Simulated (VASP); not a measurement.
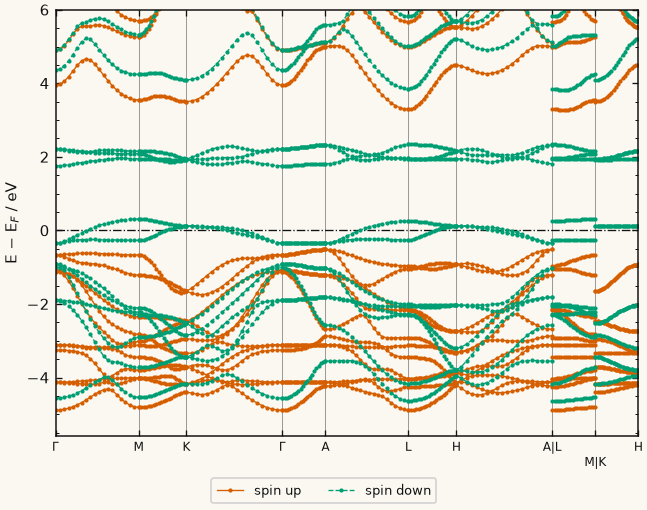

Write a caption that states what the plot shows.

Band structure of CdI2-type FeI$_{2}$, space group P-3m1, 3 atoms in the cell (a = 4.040 Å, c = 6.750 Å (hexagonal axes)). VASP; TB-mBJ, VASP PAW PBE potentials, release 64 (I, Fe), collinear spin, ferromagnetic start, no spin-orbit coupling, 8×8×4 k mesh, 520 eV cutoff, Fermi-Dirac smearing of 0.05 eV. Energies are counted from the Fermi level.

A half-metal: spin-down bands cross the Fermi level, while the spin-up bands leave a gap of 3.79 eV along the path around it. The cell's moment is 4.0 μB, a whole number as a half-metal requires. At A the nearest levels lie 0.35 eV below and 1.81 eV above the Fermi level.

The run ends ferromagnetic, with 4.00 μB a cell. The PAW data sets were made with another functional. The cell's inner coordinates are idealised or old. Semilocal functionals often make such compounds metallic where correlation or magnetic order opens a gap, which also shifts bond lengths. Spin-orbit coupling is left out, which matters for I. The magnetic state is the one that this start led to; another may lie lower. This is a model potential built to give gaps, with no total energy.

Run time: the TB-mBJ band structure behind this (3 atoms in its input) took 34 min of wall time on one MPI rank of AMD EPYC 7R43 (Zen 3). Command: `mpirun -np 1 vasp_std > vasp.out`. The host was shared with other jobs.
